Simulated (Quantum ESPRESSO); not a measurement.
## SnO2: band-structure run (part 4 of 4)

Continued. System: SnO2 (P4₂/mnm, 6 atoms in the cell). Method: Kohn-Sham DFT of a periodic cell, r2SCAN, SG15 PBE 1.2, no spin polarisation (Quantum ESPRESSO 7.5); cutoff 1197.3 eV, 5×5×7 k-mesh, fermi-dirac of 0.05 eV. The structure derives from an entry of the Crystallography Open Database.

Geometry of the input (Å; fractional positions):
```
4.7380  0.0000  0.0000
0.0000  4.7380  0.0000
0.0000  0.0000  3.1865
Sn 0.5000  0.5000  0.5000
Sn 0.0000  0.0000  0.0000
O  0.8071  0.1929  0.5000
O  0.6929  0.6929  0.0000
O  0.1929  0.8071  0.5000
O  0.3071  0.3071  0.0000
```

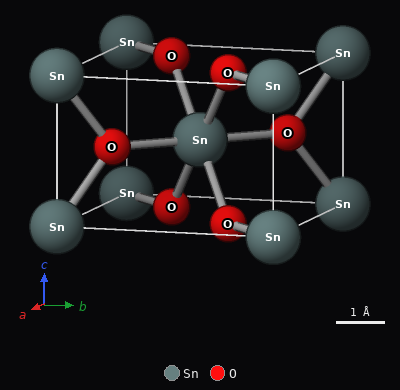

The structure as given in the input (ball-and-stick view of the cell of the calculation, seen slightly off an axis).

### Key numbers

| quantity | value |
| --- | --- |
| outcome | converged |
| space group (tolerance 0.01 Å) | P4₂/mnm (136) |
| electrons treated | 52 |
| free energy | −5003.9231 eV |
| Fermi energy of the self-consistent step | 11.160 eV |
| gap on the k-point mesh | 1.24 eV |
| gap on the band path | 1.24 eV |
| pressure | 3.35 GPa |
| largest force (length of the vector) | 0.252 eV/Å |
| hardware | 4 threads of Arm Neoverse V1, 24 GiB of memory available, shared host |
| wall time | 9.3 min (CPU time 37 min) |
| peak memory | 0.64 GiB |

### Remarks

Further notes kept with the run: potentials made for another functional. Points of doubt noted for this run: potentials made for another functional.
